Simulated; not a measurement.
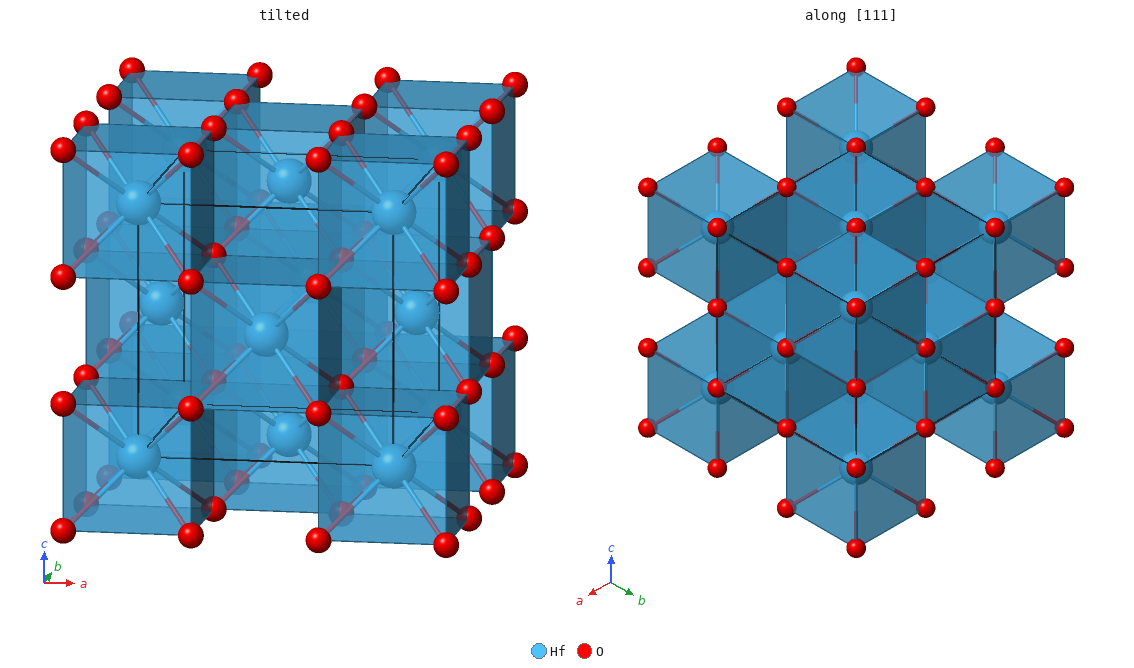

View slightly off an axis and along [111], drawn as a polyhedral model. Atoms at the boundary of the conventional unit cell (the box) are drawn once for each face, edge or corner they touch. A few atoms beyond the faces are included. Cell: a = 5.052 Å, b = 5.052 Å, c = 5.052 Å, α = 90.00°, β = 90.00°, γ = 90.00°.

In words:

The material is HfO$_{2}$. The symmetry is that of Fm-3m (No. 225), on a face-centred cubic lattice. Type of structure: fluorite (CaF₂ type). With Z = 4, the cell contains 4 Hf, 8 O. The polyhedra are HfO8 cubes; they share edges. Hf bonds to eight O in a cubic arrangement at about 2.2 Å. Each O is bonded to four Hf in a tetrahedral arrangement at about 2.2 Å. Some metal-metal contacts may not be counted. The bonds build a three-dimensional framework.

It goes back to a structure as deposited in the Crystallography Open Database. It was relaxed with the program, DFT PBE, scalar-relativistic, plane waves, PAW under a constraint or pressure on the cell, so some stress remains.

At this level of theory the cell isn't at rest (compressed, at 7 GPa), so its distances can differ from those at equilibrium, the more so the softer the solid.

The PBE cell relaxation behind this (3 atoms in its input) took 5.8 s of wall time on one thread of Intel Xeon Platinum 8488C (Sapphire Rapids), with a peak memory of 0.38 GiB. Launch command: `dft run input.yaml --threads 1 --pin off --max-ram 3072MiB --backend cpu --events-out ev --progress --plain --runs-dir out`. The host was shared, and the program was a development build.
